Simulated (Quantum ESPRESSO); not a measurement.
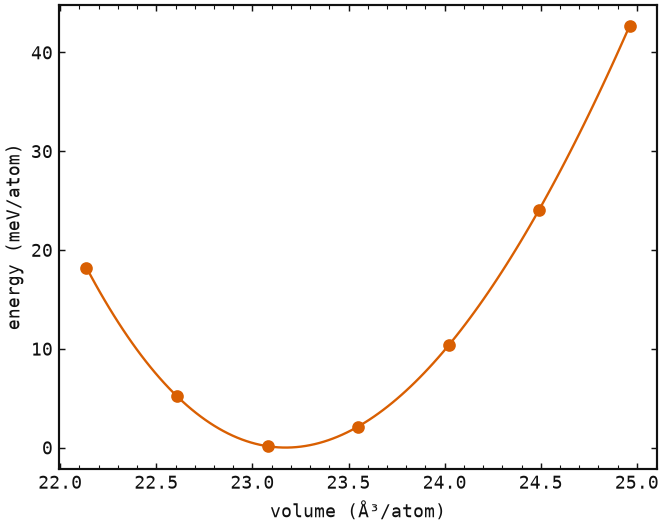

The plot gives the computed energy against volume.

Calculation (Quantum ESPRESSO 7.5): plane-wave DFT, no spin polarisation; energies at scaled volumes of the given cell, shape and fractions fixed, counted from the fit's minimum, third-order Birch-Murnaghan fit. Level: PBEsol.

For which of these solids was it computed?
A. Ti₃Al, P-6m2 (No. 187)
B. TePtSe, P3m1 (No. 156)
C. TlBi₂, P6/mmm (No. 191)

B, TePtSe: energy from 0.14 meV/atom to 42.68 meV/atom, V0 23.17 Å³/atom, B0 115 GPa. The others give: Ti₃Al, energy from 0.55 meV/atom to 46.21 meV/atom, V0 16.59 Å³/atom, B0 117 GPa; TlBi₂, energy from 0.03 meV/atom to 42.85 meV/atom, V0 30.58 Å³/atom, B0 47.7 GPa.

For TePtSe, limits of the calculation: spin-orbit coupling left out, heavy elements; the atomic fractions, and in a volume scan the shape, are frozen while scaling, which makes layered, chain and framework solids too stiff.

For Ti₃Al, limits of the calculation: the atomic fractions, and in a volume scan the shape, are frozen while scaling, which makes layered, chain and framework solids too stiff.

For TlBi₂, limits of the calculation: spin-orbit coupling left out, heavy elements; the atomic fractions, and in a volume scan the shape, are frozen while scaling, which makes layered, chain and framework solids too stiff.

Cost: 3 timed runs behind this (PBEsol equation of state; inputs of 3 to 4 atoms) took 2.4 to 5.3 min of wall time each, on 2 MPI ranks of various AMD EPYC, Arm Neoverse and Intel Xeon processors. Launch command: `OMP_NUM_THREADS=1 mpirun -n 2 pw.x -nk 2 -in pw.in > pw.out`. The hosts were shared, so the times are rough.
